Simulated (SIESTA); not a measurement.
System: Sb, space group P6_3/mmc (No. 194).

The given structure:
```xyz
2
Lattice="3.3545 0.0000 0.0000 -1.6773 2.9051 0.0000 0.0000 0.0000 5.4702" Properties=species:S:1:pos:R:3 pbc="T T T"
Sb    1.6773    0.9684    4.1026
Sb    0.0000    1.9367    1.3675
```

Calculation (SIESTA 5.4.2): DFT in numerical atomic orbitals with pseudopotentials, no spin polarisation; energies at scaled volumes of the given cell, shape and fractions fixed, counted from the fit's minimum, third-order Birch-Murnaghan fit. Level: PBEsol.

```
         setting                                                                     value
          k mesh                                                                     9×9×5
     occupations                                                               Fermi–Dirac
  smearing width                                                                   0.05 eV
      potentials  PseudoDojo 0.4 standard, converted to PSML, two zetas on semicore shells
program settings                                             basis DZP, mesh cutoff 500 Ry
```

What does the calculation give for the energy and pressure against volume? The volume takes the values 25.05, 25.59, 26.12, 26.65, 27.19, 27.72, 28.25 Å³/atom.

A third-order Birch–Murnaghan fit gives V0 = 26.78 Å³/atom, B0 = 67.4 GPa and B′ = 4.5. The energy is 26.48 meV/atom at volume 25.05 Å³/atom and 15.47 meV/atom at 28.25 Å³/atom; the lowest computed point is at volume 26.65 Å³/atom (0.18 meV/atom), in a single well. The pressure falls from 5.29 GPa at volume 25.05 Å³/atom to −3.23 GPa at 28.25 Å³/atom, and changes sign near 26.80 Å³/atom.

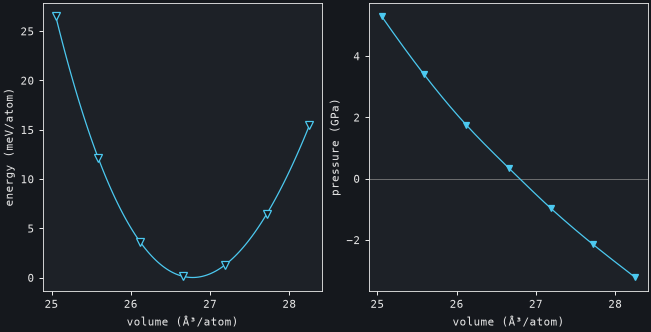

Limits of the calculation: mulliken charges mean little with such far-reaching orbitals; the atomic fractions, and in a volume scan the shape, are frozen while scaling, which makes layered, chain and framework solids too stiff.

Timing: a run of the PBEsol equation of state behind this (2 atoms in its input) took 2.4 min (wall time) on one thread of Arm Neoverse V2. The host was shared with other jobs, which can slow a run.
